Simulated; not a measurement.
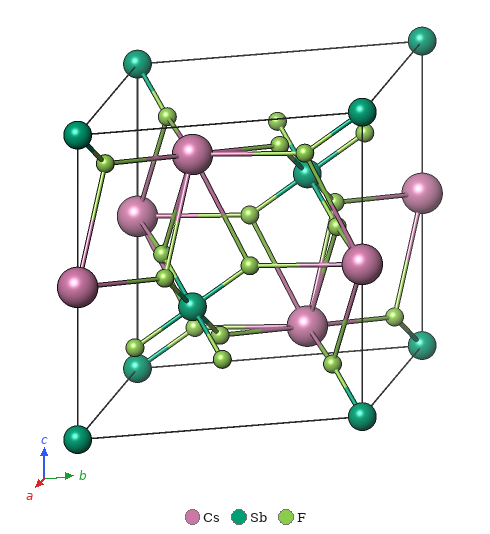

The figure gives a ball-and-stick picture of the atoms, viewed slightly off an axis. The box is the conventional unit cell; atoms on or close to its faces, edges and corners are drawn wherever they repeat. Cell: a = 7.98 Å, b = 7.98 Å, c = 8.34 Å, α = 90.00°, β = 90.00°, γ = 120.00°.

About the cell: it is a structure as deposited in the Crystallography Open Database, scaled to 103.0 % of the listed volume, and it is unrelaxed. It was run through an electronic-structure code as a DFT input.

**Describe the arrangement of the atoms.**

The material is CsSbF$_{6}$. It is rhombohedral (trigonal R), space group R-3 (No. 148). Counting shared atoms by their share gives 3 Cs, 3 Sb, 18 F, or 24 atoms. Around each Cs lie twelve F at about 3.1 to 3.4 Å. Each Sb has six F in an octahedral arrangement at about 1.9 Å. F is linked to two Cs and one Sb (about 3.1 to 3.4 Å to Cs, 1.9 Å to Sb). With all bonds counted the structure is a three-dimensional framework. Leaving out the bonds to Cs, what remains is separate SbF6 groups.

Level of theory: DFT, PAW plane waves, r2SCAN. Settings were plane waves up to 500 eV, k-points about 0.24 Å⁻¹ apart, Fermi-Dirac smearing of 0.1 eV, no spin polarisation.

**What is the electronic character?**

An insulator at this level, with a gap of 6.41 eV on the k-mesh.

**What charge does Bader's analysis assign to each element?**

Cs +0.97 e; Sb +3.40 e; F -0.73 e.

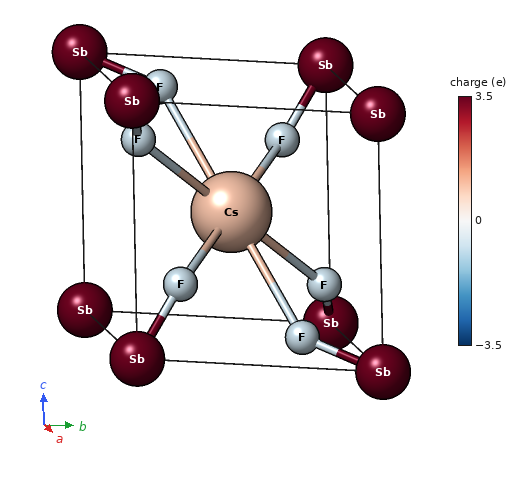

The atoms coloured by those charges. The run's cell of 8 atoms is drawn, so axes and origin can differ from the first picture.

**Is this the optimised geometry for these settings?**

No. The largest force is 0.11 eV/Å, on F. The pressure is -0.1 GPa, close to zero. The stress isn't hydrostatic: its largest component is 0.5 GPa in size.

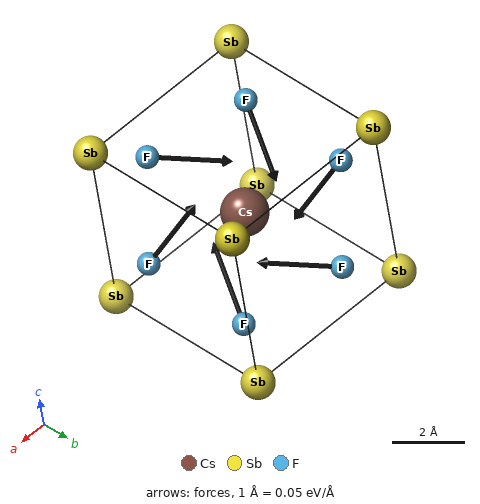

The forces as arrows. The run's cell of 8 atoms is drawn, so axes and origin can differ from the first picture.

The run behind this (8 atoms in its input) took 55 s of wall time on one thread (processor not recorded). The program was a development build.
